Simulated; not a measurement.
**SiO2: a test of stability by relaxation**

Aim: for SiO2, break the symmetry and see whether a relaxation comes back.

Method: DFT r2SCAN, scalar-relativistic, plane waves, PAW.

2 further runs of the same task are left out: 2 set aside as unsound or not needed. Runs told in other sessions of the task aren't counted.

### 1 The system as given

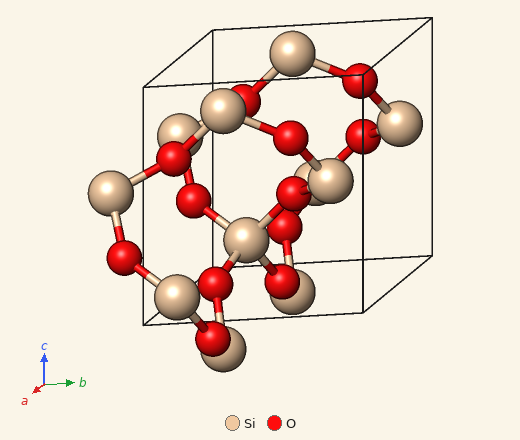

The starting structure, seen slightly off an axis (silicon light orange, oxygen red). 2×1×1 cells are drawn. Atoms on the faces are drawn again on the opposite ones.

As a file:

```xyz
9
Lattice="4.9207 0.0000 0.0000 -2.4604 4.2615 0.0000 0.0000 0.0000 5.4147" Properties=species:S:1:pos:R:3 pbc="T T T"
Si    2.3071    0.0000    3.6098
Si   -1.1536    1.9980    1.8049
Si    1.3068    2.2635    0.0000
O     0.3079    1.7609    1.1671
O     0.7814    3.6477    4.7769
O    -1.0894    3.1144    2.9720
O     1.3710    1.1471    4.2476
O     2.7683    2.5006    0.6378
O     3.2418    0.6138    2.4427
```

It is the result of an earlier relaxation at this level (volume 12.62 Å³/atom; gap on the mesh: 6.60 eV).

### 2 The reference cell

Reference values: F = -5340.2902 eV; pressure -0.01 GPa; largest force 0.005 eV/Å; gap on the mesh 6.60 eV. It was computed beforehand with the settings of the runs below.

### 3 Breaking the symmetry

Atom 8 moved 0.15 Å. Displacements in the unstrained cell, with the mean shift removed:

| atom | ux (Å) | uy (Å) | uz (Å) |
| --- | --- | --- | --- |
| Si1 | 0.000 | 0.011 | -0.013 |
| Si2 | 0.000 | 0.011 | -0.013 |
| Si3 | 0.000 | 0.011 | -0.013 |
| O4 | 0.000 | 0.011 | -0.013 |
| O5 | 0.000 | 0.011 | -0.013 |
| O6 | 0.000 | 0.011 | -0.013 |
| O7 | 0.000 | 0.011 | -0.013 |
| O8 | -0.003 | -0.084 | 0.104 |
| O9 | 0.000 | 0.011 | -0.013 |

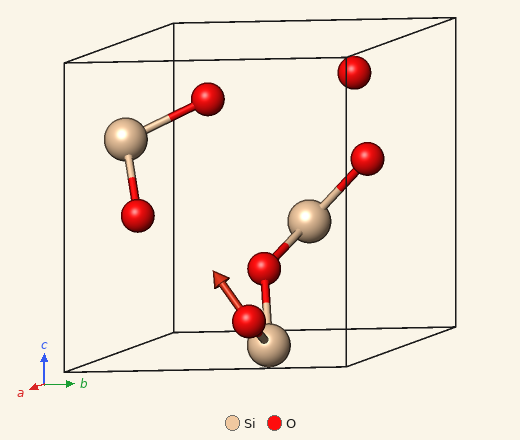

The displacements as arrows, enlarged. Each atom of the cell is drawn once.

### 4 Single point of the disturbed structure

File input.yaml:

```yaml
crystal:
  lattice:
    - [4.9207353061, 0.0, 0.0]
    - [-2.460367653, 4.2614817804, 0.0]
    - [0.0, 0.0, 5.4146762648]
  atoms:
    - { symbol: Si, position: [0.4701742561, 0.0024633891, 0.664277141] }
    - { symbol: Si, position: [0.0013158132, 0.471321832, 0.3309438076] }
    - { symbol: Si, position: [0.5324573703, 0.5336049462, -0.0023895257] }
    - { symbol: O, position: [0.2704992265, 0.4156740784, 0.213156727] }
    - { symbol: O, position: [0.5881051239, 0.8584361131, 0.8798233936] }
    - { symbol: O, position: [0.1453430892, 0.7332799758, 0.5464900603] }
    - { symbol: O, position: [0.4145265025, 0.2716468024, 0.7820642216] }
    - { symbol: O, position: [0.8454462182, 0.5670821978, 0.1369032864] }
    - { symbol: O, position: [0.7321323999, 0.1464906651, 0.4487308883] }
basis:
  ecutwfc: 500
kpoints:
  mp_grid: { grid: [6, 6, 4] }
hamiltonian:
  xc: r2scan
scf:
  occupations: { method: gaussian, width: 0.05 }
output:
  forces: true
  stress: true
  eigenvalues: true
  write_density: true
  write_potential: true
  elf: true
  volumetric_format: npy
```

On the command line:

```bash
$ dft run input.yaml --threads 2 --pin off --max-ram 5120MiB --backend cpu --events-out ev --progress --plain --runs-dir out
```

Output, shortened:

```text
Warning: RAYON_NUM_THREADS=2 ignored (pool sized by the plan → 2); use --threads N
[...]
Pseudopotentials: kind: paw
Pseudopotential: Si, paw, valence charge 4, recommended cutoff 500 eV (meta_gga), Si.paw
Pseudopotential: O, paw, valence charge 6, recommended cutoff 500 eV (meta_gga), O.paw
Functional definition: r2SCAN
[...]
Crystal: 9 atoms, lattice volume = 113.544 Å³
Basis set: ecut = 500 eV, 2869 PW (Γ), exchange–correlation on 144×144×160 points (64 copies of the dense FFT grid, shifted against one another)
Bands: 33, of which v1, the nominal top of the filled ones, is band 24 counted from 1 (23 counted from 0)
Symmetry: 1 space group operations
Space group: P1 (ITA 1), of the structure as read, at distance tolerance 4.8e-5 Å
k-points: 76 of 144 (time reversal used)
[...]
SCF iter   1: F=—  HF=-5339.738989 eV  |F-HF|=—  |Δ(HF+E_count)|=         —  Δρ=6.94e-3  dr2=5.47e-2  dr2_τ=8.17e-1  ethr=1.77e-3  ⟨swp⟩=7.0  Hψ=13843  notcnv=0  defer=62
[...]
SCF iter   7: F=-5339.993640 eV  HF=-5339.993640 eV  |F-HF|=2.46e-8  |Δ(HF+E_count)|=   5.77e-9  Δρ=8.93e-6  dr2=8.33e-8  dr2_τ=7.95e-9  ethr=2.08e-10  ⟨swp⟩=14.9  Hψ=20335  notcnv=0
[...]
SCF converged after 7 iterations
Free energy (F): -5339.993640 eV
[...]
E sigma→0 (E₀):  -5339.993640 eV
Fermi energy:    5.366379 eV
[...]
--- Forces (eV/Å), atoms counted from 1 ---
  atom   1  Si     0.15932585     0.01732461    -0.46415003
  atom   2  Si     2.38705954    -1.25222246     2.81204879
  atom   3  Si     0.47143009    -0.19869352     0.68683703
  atom   4  O      0.05390705     0.03670870    -0.11951246
  atom   5  O      0.33522872    -0.17325522     0.28629824
  atom   6  O      0.14549359     0.16878354     0.31322797
  atom   7  O      0.07919330     0.16345052     0.16481505
  atom   8  O     -3.69834074     1.67381969    -4.19929195
[...]
--- Stress (GPa, compression-positive) ---
        2.489510      -1.728206       3.133078
       -1.728208       1.375481      -2.274443
        3.133083      -2.274431       4.422909
  P = ⅓ Tr σ = 2.7626 GPa (27.626 kbar)
--- Band table (eV; the first three rows and the last of 76) ---
[...]
```

It took 38 s on 2 threads of AMD EPYC 7R43 (Zen 3), shared host; peak memory 0.7 GiB.

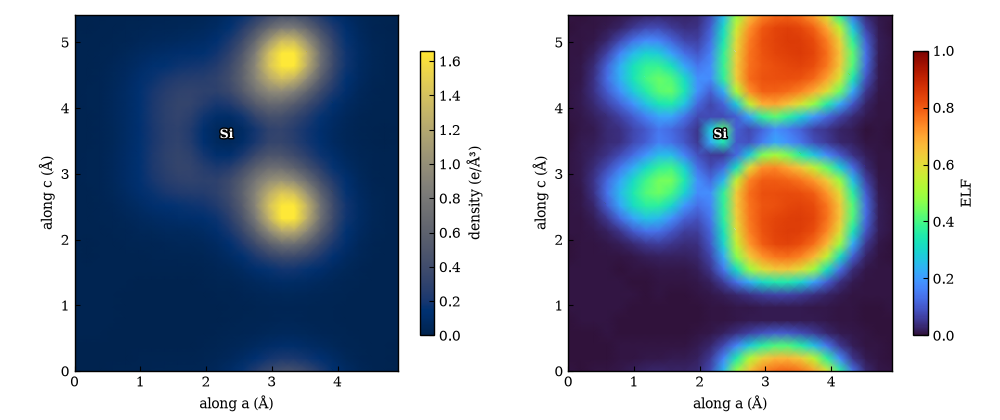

Density (left) and ELF (right) in a lattice plane of the grid's cell (edges 4.92 and 5.41 Å, at 0.002 of the third edge), which holds Si. Only atoms in the plane are labelled. Both are smooth fields of the valence electrons: close to the nuclei they are not physical.

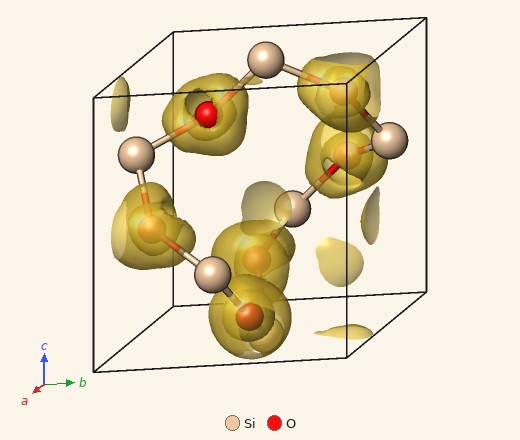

Surface of ELF = 0.80, drawn in one cell.

The highest ELF values outside the cores: 0.86 beside O, off the lines to its neighbours, 0.6 Å from O; 0.86 on the O–Si line, 0.7 Å from O; 0.86 in the shell around O, 0.6 Å from O.

(Continued in part 2 of 2.)
